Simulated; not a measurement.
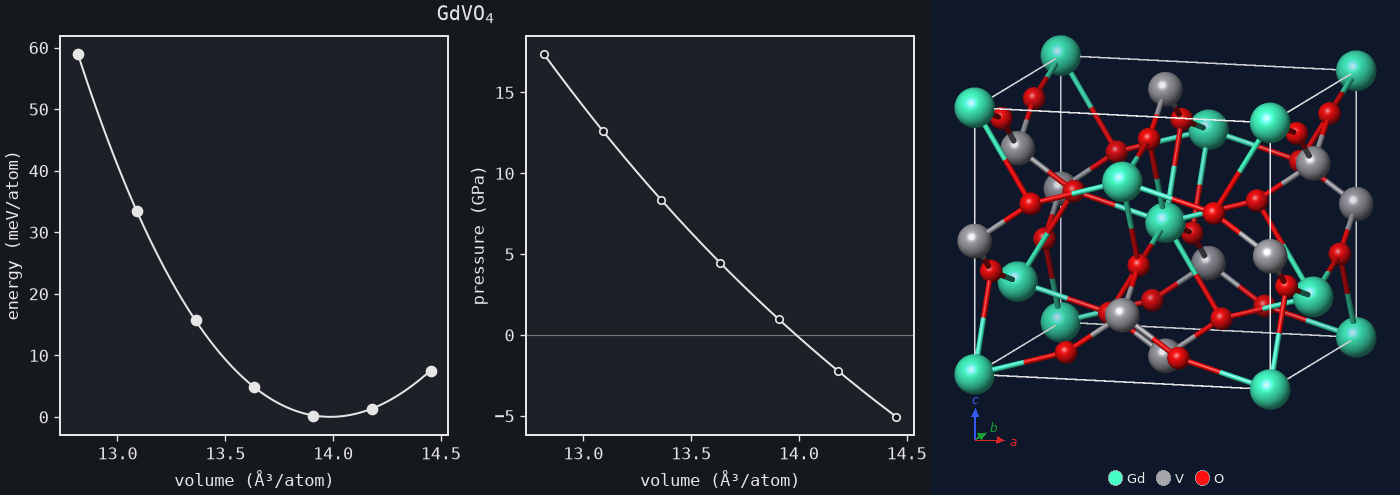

Plotted: energy and pressure against volume for GdVO₄, space group I4_1/amd (No. 141). The conventional cell is drawn beside the plot.

Cell as given: a = 5.989 Å, b = 5.989 Å, c = 5.989 Å, α = 106.22°, β = 106.22°, γ = 116.19°; 12 atoms.

Calculation: plane-wave DFT, collinear spins; energies at scaled volumes of the given cell, shape and fractions fixed, counted from the fit's minimum, third-order Birch-Murnaghan fit. Level: PBEsol, collinear spin.

```json
{"setting": "k mesh", "value": "6×6×6"}
{"setting": "occupations", "value": "Fermi–Dirac"}
{"setting": "smearing width", "value": "0.05 eV"}
{"setting": "potentials", "value": "built-in PAW"}
{"setting": "wave cutoff", "value": "420 eV"}
{"setting": "density cutoff", "value": "1680 eV"}
```

Q: What equilibrium volume and bulk modulus follow from the curve?

A: A third-order Birch–Murnaghan fit gives V0 = 13.99 Å³/atom, B0 = 166 GPa and B′ = 4.2.

Q: What does the pressure do across the range?

A: It falls from 17.38 GPa at volume 12.82 Å³/atom to −5.06 GPa at 14.45 Å³/atom, and changes sign near 13.99 Å³/atom.

Keep in mind: the atomic fractions, and in a volume scan the shape, are frozen while scaling, which makes layered, chain and framework solids too stiff.

The PBEsol equation of state behind this (12 atoms in its input) took 2.8 min (wall time) on 4 threads of Arm Neoverse V2. The host was shared with other jobs. The program was a development build.
